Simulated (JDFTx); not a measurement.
# A series of single points on SnS2

System: SnS2 (3 atoms in the cell).
Method: Kohn-Sham DFT of a periodic cell, PBEsol, PseudoDojo-SR-PBEsol-0.4.1-standard, no spin polarisation (JDFTx 1.7.0 (patched build)).

The 7 runs differ only in the geometry, by an even scaling of the cell at fixed fractional positions. The structure derives from an entry of the Crystallography Open Database.

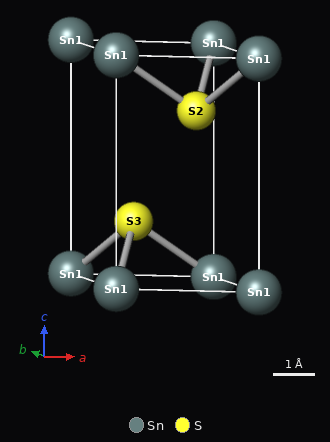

Figure 1. The structure of run 4 (ball-and-stick view of the cell of the calculation, seen slightly off an axis; atoms are numbered from 1 in the order of the input). An atom can appear more than once, as a periodic image.

**Input of run 4**
```
lattice \
    6.8767133675    -3.4383566838     0.0000000000 \
    0.0000000000     5.9554084709     0.0000000000 \
    0.0000000000     0.0000000000    11.0889128993
coords-type Lattice
ion Sn     0.0000000000     0.0000000000     0.0000000000 1
ion S      0.6666666667     0.3333333333     0.7500000000 1
ion S      0.3333333333     0.6666666667     0.2500000000 1

ion-species pseudo/Sn.upf
ion-species pseudo/S.upf
elec-cutoff 36 288
elec-ex-corr gga-PBEsol
kpoint-folding 8 8 5
elec-smearing Fermi 0.0018374661
elec-n-bands 19
electronic-SCF nIterations 100 energyDiffThreshold 1e-09
electronic-minimize nIterations 30 energyDiffThreshold 1e-7
forces-output-coords Cartesian

dump-name run.$VAR
dump End Ecomponents EigStats BandEigs Kpoints Forces Stress
```

Command:
```bash
jdftx -c 1 -i SnS2.in -o SnS2.out
```

Run 5 differs from it as follows:
```diff
-    6.8767133675    -3.4383566838     0.0000000000 \
-    0.0000000000     5.9554084709     0.0000000000 \
-    0.0000000000     0.0000000000    11.0889128993
+    6.9222558429    -3.4611279214     0.0000000000 \
+    0.0000000000     5.9948494114     0.0000000000 \
+    0.0000000000     0.0000000000    11.1623515488
```

**Results, with one run withheld**

| run | volume per atom (Å³) | free energy per atom, from the lowest run given (meV) | pressure (GPa) | gap on the mesh (eV) |
| --- | --- | --- | --- | --- |
| 1 | 21.086 | 36.93 | 7.67 | 1.48 |
| 2 | 21.535 | 18.73 | 5.36 | 1.44 |
| 3 | 21.983 | 6.63 | 3.30 | 1.39 |
| 4 | 22.432 | 0.00 | 1.46 | 1.35 |
| 5 | 22.880 | ? | ? | ? |
| 6 | 23.329 | 0.85 | −1.65 | 1.27 |
| 7 | 23.778 | 7.33 | −2.97 | 1.23 |

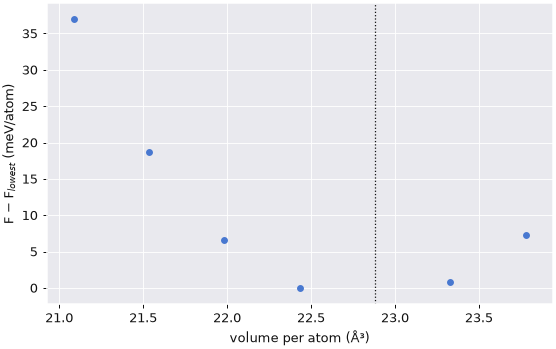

Figure 2. Free energy per atom of the runs given; the dotted line marks run 5.

Fit the runs given and predict run 5.

A cubic polynomial in V^(−2/3) (the Birch–Murnaghan form), fitted to the 6 runs given, misses them by at most 0.02 meV per atom. With x = V^(−2/3) − 0.12613 Å⁻², it reads F = 1.1325 + 3130.3 x + 8.4508e+05 x² + 2.4731e+06 x³ (meV per atom). At run 5 it gives −1.75 meV per atom, and the run itself gives −1.76. The slope of the fit gives a pressure −dF/dV of −0.18 GPa there, and the run prints −0.19 GPa. The fit has its minimum at 22.829 Å³ per atom, where V d²F/dV² gives 80.1 GPa. Cell shape and fractional positions are held, so this is the stiffness under even scaling; the relaxed bulk modulus wasn't computed and can be far lower in a crystal of layers, chains or molecules like this one. The gap on the mesh goes, without turning, from 1.48 eV in run 1 to 1.23 eV in run 7; run 5 has 1.31 eV. These are gaps of this functional on this mesh, which can miss the band edges; they aren't the measured gap.

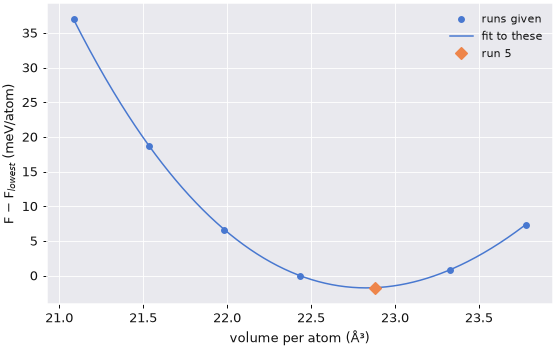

Figure 3. The fit and the withheld run.

**Some lines of the output (run 5)**
```
[...]
unit cell volume = 463.214
     Etot =      -88.2704555012739149
        F =      -88.2704555078283164
	HOMO-LUMO gap: +0.048181
	Optical gap  : +0.063591 at state 0 ( [ +0.000000 +0.000000 +0.000000 ] spin 0 )
```

Timing: 7 timed runs behind this (PBEsol equation of state; inputs of 3 atoms) took 3 to 3.9 min of wall time each (median 3.3 min), on one thread of Arm Neoverse V2. The hosts were shared with other jobs.
